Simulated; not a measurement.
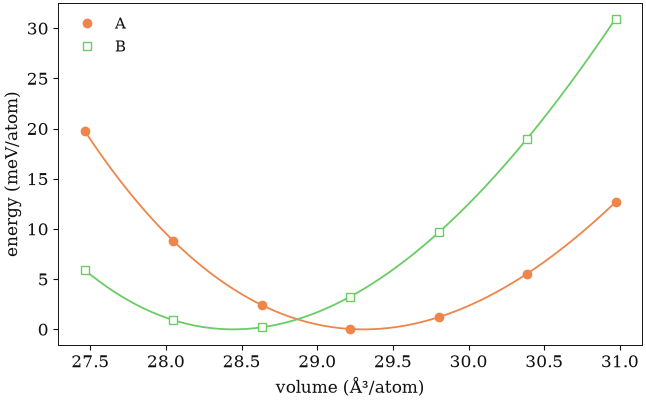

The figure compares two calculations of the energy against volume, each curve from its own zero. The first is for InTe, space group Fm-3m (No. 225).

The cell holds 2 atoms.

Method: plane-wave DFT, no spin polarisation; energies at scaled volumes of the given cell, shape and fractions fixed, counted from the fit's minimum, third-order Birch-Murnaghan fit. Level: PBEsol.

- k mesh: 8×8×8
- occupations: Fermi–Dirac
- smearing width: 0.05 eV
- potentials: built-in PAW
- wave cutoff: 420 eV
- density cutoff: 1680 eV

In the second, the level changes from PBEsol to LDA.

### Which of A and B is the second calculation, and what did the change do?

B. The equilibrium volume falls from 29.31 to 28.44 Å³/atom (−3.0 %) and the bulk modulus rises from 48.0 to 52.3 GPa (+9.0 %).

V0 and the bulk modulus come from third-order Birch–Murnaghan fits.

Run times: 16 timed runs behind this (inputs of 2 atoms) took 1.2 to 18 s of wall time each (median 2 s), on one thread of Intel Xeon at 2.3 GHz. The hosts were shared with other jobs. The program was a development build.
